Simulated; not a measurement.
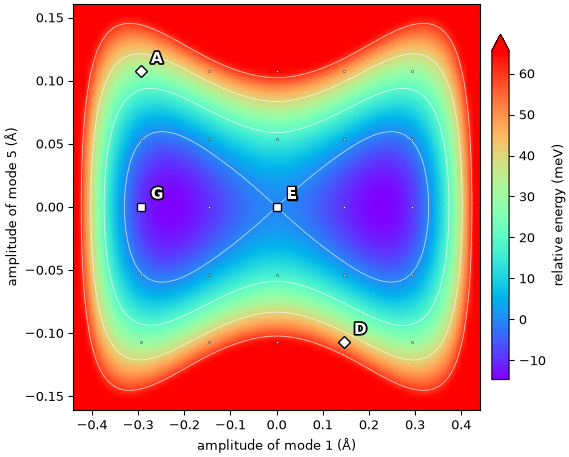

Cu (I4/mmm, No. 139; 2 atoms in the cell). The energy is mapped over two normal modes frozen in (zone-centre modes of the 2-atom cell of this scan, which folds in the wave vector (0, 0, 1/2) of the primitive cell). First axis: amplitude of mode 1 (50i cm⁻¹), largest displacement. Second axis: amplitude of mode 5 (157 cm⁻¹), largest displacement. Nothing is relaxed (the cell and all other modes fixed). Grid: 7 × 7 points; 16 points were computed and 33 follow by symmetry. Points are written as (first, second). Energies are in meV per cell, from the relaxed high-symmetry cell. All numbers below come from DFT PBE, scalar-relativistic, plane waves, PAW. Settings: cutoff 520 eV, k-mesh 20×20×12 in the order of the run's cell vectors, gaussian smearing 0.15 eV, no spin polarisation.

The picture shows a smooth colour map with a few white contour lines, dots at the grid points, one colour for all values above the top of the scale, lettered points. Between grid points the surface is interpolated.

Is G the lowest point of the computed grid?

No. G lies 0.43 meV above the lowest grid point, which is at (−0.147 Å, 0.000 Å).

What kind of point is each of D, E: minimum, saddle, maximum or slope?

D: on a slope; E: saddle point. (In these two coordinates alone; a stationary point may lie a little off the grid point.)

PAW datasets: the set soft_1.

Cost: the run behind this (2 atoms in its input) took 13 min on 2 threads of Arm Neoverse N1. The command was `dft run input.yaml --threads 2 --pin off --max-ram 4096MiB --backend cpu --events-out ev --progress --plain --runs-dir out`. The host was shared with other jobs. The program was a development build.
